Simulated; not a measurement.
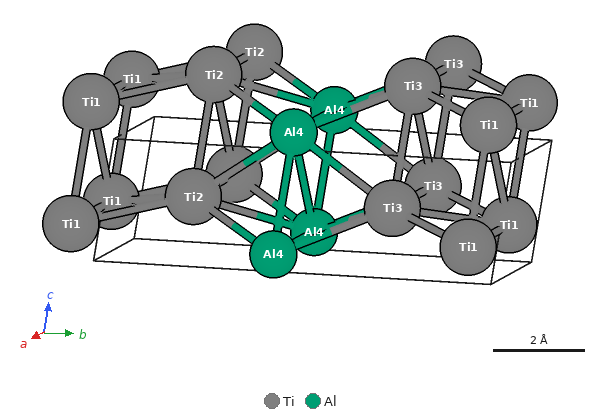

**Figure 1.** The structure (ball-and-stick view of the cell of the calculation, set on other vectors, repeated 2 × 1 × 2, seen slightly off an axis; atoms are numbered from 1 in the order of the input). An atom can appear more than once, as a periodic image.

## What a change does: single-point calculation on Ti$_{3}$Al

System: Ti$_{3}$Al (4 atoms in the cell).
Method of the first run: DFT PBE, scalar-relativistic, plane waves, PAW, PAW set soft_1, no spin polarisation.

The structure derives from a Materials Project entry. Text and figures count atoms from 1; the logs count them from 0 in places.

Input, the first run:
```yaml
crystal:
  lattice:
    - [2.871142787, 0.0, 0.0]
    - [-1.4355713935, 2.4864825914, 0.0]
    - [0.0, 0.0, 9.2315308735]
  atoms:
    - { symbol: Ti, position: [0.5512979704, 0.3333333333, 0.0] }
    - { symbol: Ti, position: [0.3697595943, 0.6666666667, 0.75045757] }
    - { symbol: Ti, position: [0.3697595943, 0.6666666667, 0.24954243] }
    - { symbol: Al, position: [0.7420931187, 0.3333333333, 0.5] }
basis:
  ecutwfc: 520.0
kpoints:
  mp_grid: { grid: [15, 15, 6] }
hamiltonian:
  xc: pbe
  pseudopotentials: { kind: paw, paw: { folder: soft_1 } }
scf:
  occupations: { method: gaussian, width: 0.15 }
output:
  forces: true
  stress: true
  eigenvalues: true
```

Launched with:
```bash
dft run input.yaml --threads 2 --pin off --max-ram 4096MiB --backend cpu --events-out ev --progress --plain --runs-dir out
```

Hardware: 2 threads of Arm Neoverse N1, 98 GiB of memory available, shared host.

Output, shortened to warnings, some set-up lines, iterations and results (the first run):
```
Basis set: ecut = 520 eV, 1799 PW (Γ), exchange–correlation on 48×48×144 points (8 copies of the dense FFT grid, shifted against one another)
Symmetry: 2 space group operations
k-points: 452 of 1350 (time reversal used)
Initial density: superposition of atomic densities (chi_scale 0.1, normalization cell, long waves kept (reshape's long-wave potential 0.05 eV rms))
[...]
SCF iter   1: F=—  HF=-8037.757176 eV  |F-HF|=—  |Δ(HF+E_count)|=         —  Δρ=5.13e-2  dr2=6.93e0  ethr=3.10e-3  ⟨swp⟩=4.6  Hψ=39780  notcnv=0
SCF iter   2: F=—  HF=-8037.462611 eV  |F-HF|=—  |Δ(HF+E_count)|=   2.95e-1  Δρ=5.52e-2  dr2=1.22e1  ethr=3.10e-3  ⟨swp⟩=2.2  Hψ=23502  notcnv=0  defer=17
SCF iter   3: F=—  HF=-8037.189052 eV  |F-HF|=—  |Δ(HF+E_count)|=   2.74e-1  Δρ=2.46e-2  dr2=2.44e0  ethr=3.10e-3  ⟨swp⟩=3.8  Hψ=23676  notcnv=0  defer=5
SCF iter   4: F=—  HF=-8036.890843 eV  |F-HF|=—  |Δ(HF+E_count)|=   2.98e-1  Δρ=1.21e-2  dr2=2.17e-1  ethr=3.10e-3  ⟨swp⟩=2.6  Hψ=19371  notcnv=0  defer=30
SCF iter   5: F=—  HF=-8036.873408 eV  |F-HF|=—  |Δ(HF+E_count)|=   1.74e-2  Δρ=5.05e-3  dr2=2.96e-2  ethr=5.57e-4  ⟨swp⟩=2.0  Hψ=14529  notcnv=0  defer=21
SCF iter   6: F=—  HF=-8036.869833 eV  |F-HF|=—  |Δ(HF+E_count)|=   3.57e-3  Δρ=1.19e-3  dr2=1.96e-3  ethr=7.60e-5  ⟨swp⟩=1.4  Hψ=11581  notcnv=0  defer=21
SCF iter   7: F=—  HF=-8036.869704 eV  |F-HF|=—  |Δ(HF+E_count)|=   1.29e-4  Δρ=1.94e-4  dr2=2.31e-5  ethr=5.03e-6  ⟨swp⟩=1.5  Hψ=11258  notcnv=0  defer=21
SCF iter   8: F=—  HF=-8036.869689 eV  |F-HF|=—  |Δ(HF+E_count)|=   1.48e-5  Δρ=4.20e-5  dr2=1.60e-6  ethr=5.91e-8  ⟨swp⟩=2.0  Hψ=14109  notcnv=0  defer=21
SCF iter   9: F=-8036.869689 eV  HF=-8036.869689 eV  |F-HF|=1.45e-8  |Δ(HF+E_count)|=   1.48e-7  Δρ=7.23e-6  dr2=2.64e-8  ethr=2.56e-10  ⟨swp⟩=3.8  Hψ=43178  notcnv=0
SCF 1 converged in 9 iterations: F = -8036.869689 eV  dr2 = 2.64e-8
SCF converged after 9 iterations
Free energy (F): -8036.869689 eV
Harris-Foulkes:  -8036.869689 eV  (|F-HF|=1.45e-8)
Internal energy: -8036.818443 eV  (E = F + TS)
E sigma→0 (E₀):  -8036.844066 eV
Entropy (-TS):   -0.051245 eV (-12.811 meV/atom)
Fermi energy:    12.256494 eV
--- Per-component energies (eV) ---
  E_band       = -479.555665
  E_kinetic    = 869.196917
  E_local      = -3683.861651  (includes V_loc(G=0)·N_el)
  E_nonlocal   = 192.673031
  E_hartree    = 1567.989327
  E_xc         = -387.384508
  E_vxc        = -467.176947  (∫ρ·V_xc dr)
  E_paw        = -3596.760078  (= ΣΔE_a)
  E_vpaw       = -526.373506  (= ΣTr[D̂ρ^β])
  E_aug_tail   = -0.000088  (compensation charges beyond the density's cutoff)
  E_ewald      = -2998.671392
  E_smearing   = -0.051245  (= −TS)
  E_closure    = -0.000000  (closes the sum)
  Σ components = -8036.869689   (vs F -8036.869689, Δ=0.00e0)
--- Forces (eV/Å), atoms counted from 1 ---
  atom   1  Ti     0.53921956    -0.14866819     0.00000000
  atom   2  Ti    -0.16118863     0.09898197    -0.11058146
  atom   3  Ti    -0.16118863     0.09898197     0.11058146
  atom   4  Al    -0.21684921    -0.04929510     0.00000000
  max |Σ_I F_I| component: 6.92e-6 eV/Å
--- Stress (GPa, compression-positive) ---
        5.026012      -1.500244       0.000000
       -1.500244       4.327809       0.000000
        0.000000       0.000000       3.234632
  P = ⅓ Tr σ = 4.1962 GPa (41.962 kbar)
```

For the second run the input was changed thus:
```diff
-basis:
-  ecutwfc: 520.0
+  dispersion: d3bj
+  algorithm: density_mixing
```

How does the second run compare with the first run?

The total energies belong to different models, so their difference says nothing on which is more stable or more accurate. The pressure goes from 4.20 to −1.39 GPa. The number of SCF iterations is the same. The plane waves at Γ go from 1799 to 1279.

Output, shortened to warnings, some set-up lines, iterations and results (the second run):
```
Basis set: ecut = 420 eV, 1279 PW (Γ), exchange–correlation on 40×40×128 points (8 copies of the dense FFT grid, shifted against one another)
Symmetry: 2 space group operations
k-points: 452 of 1350 (time reversal used)
Initial density: superposition of atomic densities (chi_scale 0.1, normalization cell, long waves kept (reshape's long-wave potential 0.05 eV rms))
[...]
SCF iter   1: F=—  HF=-8039.961550 eV  |F-HF|=—  |Δ(HF+E_count)|=         —  Δρ=5.13e-2  dr2=6.93e0  ethr=3.10e-3  ⟨swp⟩=4.4  Hψ=39435  notcnv=0
SCF iter   2: F=—  HF=-8039.666506 eV  |F-HF|=—  |Δ(HF+E_count)|=   2.95e-1  Δρ=5.52e-2  dr2=1.22e1  ethr=3.10e-3  ⟨swp⟩=2.1  Hψ=23409  notcnv=0  defer=17
SCF iter   3: F=—  HF=-8039.393634 eV  |F-HF|=—  |Δ(HF+E_count)|=   2.73e-1  Δρ=2.47e-2  dr2=2.45e0  ethr=3.10e-3  ⟨swp⟩=3.7  Hψ=23663  notcnv=0  defer=4
SCF iter   4: F=—  HF=-8039.094245 eV  |F-HF|=—  |Δ(HF+E_count)|=   2.99e-1  Δρ=1.21e-2  dr2=2.18e-1  ethr=3.10e-3  ⟨swp⟩=2.5  Hψ=19201  notcnv=0  defer=30
SCF iter   5: F=—  HF=-8039.076563 eV  |F-HF|=—  |Δ(HF+E_count)|=   1.77e-2  Δρ=5.05e-3  dr2=2.99e-2  ethr=5.59e-4  ⟨swp⟩=1.6  Hψ=13940  notcnv=0  defer=21
SCF iter   6: F=—  HF=-8039.072898 eV  |F-HF|=—  |Δ(HF+E_count)|=   3.67e-3  Δρ=1.18e-3  dr2=1.96e-3  ethr=7.66e-5  ⟨swp⟩=1.4  Hψ=11519  notcnv=0  defer=21
SCF iter   7: F=—  HF=-8039.072764 eV  |F-HF|=—  |Δ(HF+E_count)|=   1.34e-4  Δρ=1.93e-4  dr2=2.34e-5  ethr=5.04e-6  ⟨swp⟩=1.5  Hψ=11265  notcnv=0  defer=21
SCF iter   8: F=—  HF=-8039.072806 eV  |F-HF|=—  |Δ(HF+E_count)|=   4.13e-5  Δρ=4.18e-5  dr2=1.57e-6  ethr=6.00e-8  ⟨swp⟩=2.0  Hψ=14077  notcnv=0  defer=21
SCF iter   9: F=-8039.072806 eV  HF=-8039.072806 eV  |F-HF|=1.39e-8  |Δ(HF+E_count)|=   1.52e-7  Δρ=7.20e-6  dr2=2.58e-8  ethr=2.56e-10  ⟨swp⟩=3.7  Hψ=42040  notcnv=0
SCF 1 converged in 9 iterations: F = -8039.072806 eV  dr2 = 2.58e-8
SCF converged after 9 iterations
Free energy (F): -8039.072806 eV
Harris-Foulkes:  -8039.072806 eV  (|F-HF|=1.39e-8)
Internal energy: -8039.021547 eV  (E = F + TS)
E sigma→0 (E₀):  -8039.047176 eV
Entropy (-TS):   -0.051259 eV (-12.815 meV/atom)
Fermi energy:    12.257364 eV
--- Per-component energies (eV) ---
  E_band       = -479.518171
  E_kinetic    = 869.128510
  E_local      = -3683.738969  (includes V_loc(G=0)·N_el)
  E_nonlocal   = 192.609477
  E_hartree    = 1567.899237
  E_xc         = -387.373481
  E_vxc        = -467.164123  (∫ρ·V_xc dr)
  E_paw        = -3596.666026  (= ΣΔE_a)
  E_vpaw       = -526.158867  (= ΣTr[D̂ρ^β])
  E_aug_tail   = -0.000244  (compensation charges beyond the density's cutoff)
  E_ewald      = -2998.671392
  E_disp       = -2.208658  (pairwise vdW)
  E_smearing   = -0.051259  (= −TS)
  E_closure    = -0.000000  (closes the sum)
  Σ components = -8039.072806   (vs F -8039.072806, Δ=0.00e0)
--- Forces (eV/Å), atoms counted from 1 ---
  atom   1  Ti     0.53961650    -0.14918701     0.00000000
  atom   2  Ti    -0.16161643     0.09923971    -0.10149765
  atom   3  Ti    -0.16161643     0.09923971     0.10149765
  atom   4  Al    -0.21639004    -0.04929145     0.00000000
  max |Σ_I F_I| component: 6.39e-6 eV/Å
--- Stress (GPa, compression-positive) ---
       -0.558983      -1.484257       0.000000
       -1.484257      -1.270129       0.000000
        0.000000       0.000000      -2.329496
  P = ⅓ Tr σ = -1.3862 GPa (-13.862 kbar)
```

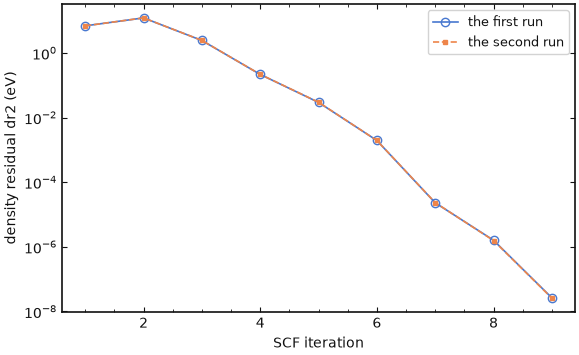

**Figure 2.** Convergence of the two runs: density residual dr2 against the SCF iteration. The first run takes 9 iterations in all, and the second run takes 9.

The two runs side by side:

| quantity | the first run | the second run |
| --- | --- | --- |
| outcome | converged | converged |
| free energy per atom (eV) | −2009.2174 | −2009.7682 |
| energy per atom, smearing taken to zero (eV) | −2009.2110 | −2009.7618 |
| gap on the mesh (eV) | 0.00 | 0.00 |
| pressure (GPa) | 4.20 | −1.39 |
| largest force (eV/Å) | 0.559 | 0.560 |
| SCF iterations | 9 | 9 |
| irreducible k-points | 452 | 452 |
| plane waves at Γ | 1799 | 1279 |
| wall time (shared host) | 79 s | 63 s |
